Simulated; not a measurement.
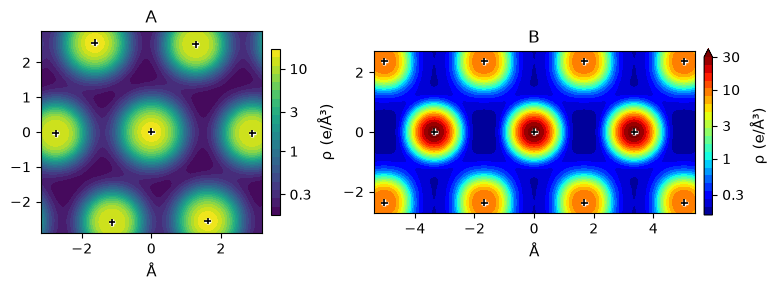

The valence electron density of 2 systems, each on a plane through atoms (crosses mark nuclei in the plane).

Computed with DFT PBEsol, scalar-relativistic, plane waves, PAW.

System 1: HgPd, the (111) plane of the conventional cell. Space group Amm2; changed on purpose from its base cell (atom 2 (Pd) moved by (-0.100, +0.000) A along [1 1 0] and z); not relaxed (largest force 0.4 eV/Å).

```cif
data_structure
_symmetry_space_group_name_H-M 'P 1'
_symmetry_Int_Tables_number 1
_cell_length_a 3.6920
_cell_length_b 4.2850
_cell_length_c 4.2850
_cell_angle_alpha 90.000
_cell_angle_beta 90.000
_cell_angle_gamma 90.000
_cell_volume 67.79
loop_
_atom_site_label
_atom_site_type_symbol
_atom_site_fract_x
_atom_site_fract_y
_atom_site_fract_z
_atom_site_occupancy
Hg1 Hg 0.00000 0.00000 0.00000 1
Hg2 Hg 0.00000 0.50000 0.50000 1
Pd1 Pd 0.50000 0.00000 0.47666 1
Pd2 Pd 0.50000 0.50000 0.97666 1
```

System 2: HfRu, the (011) plane of the conventional cell. Space group Pm-3m; changed on purpose from its base cell (strain +0.040 along x and y, +0.040 along z, atoms carried along); computed pressure about −21 GPa in this cell; computed without spin polarisation.

```yaml
crystal:
  lattice:
    - [3.35400, 0.00000, 0.00000]
    - [0.00000, 3.35400, 0.00000]
    - [0.00000, 0.00000, 3.35400]
  atoms:
    - { symbol: Hf, position: [0.00000, 0.00000, 0.00000] }
    - { symbol: Ru, position: [0.50000, 0.50000, 0.50000] }
```

**Which map belongs to which system?**

Panel A is system 1, HgPd: the plane holds Hg and Pd. Hg–Pd (2.75 Å): ρ at the midpoint is about 0.32 e/Å³. Panel B is system 2, HfRu: the plane holds Hf and Ru. Hf–Ru (2.90 Å): ρ at the midpoint is about 0.27 e/Å³.

Of two timed runs behind this (PBEsol single point; inputs of 2 atoms), the shorter took 8.2 s of wall time and the longer 57 s, on one thread of Arm Neoverse V1. Launch command: `dft run input.yaml --threads 1 --pin off --max-ram 2560MiB --backend cpu --events-out ev --progress --plain --runs-dir out`. The hosts were shared, and the program was a development build.
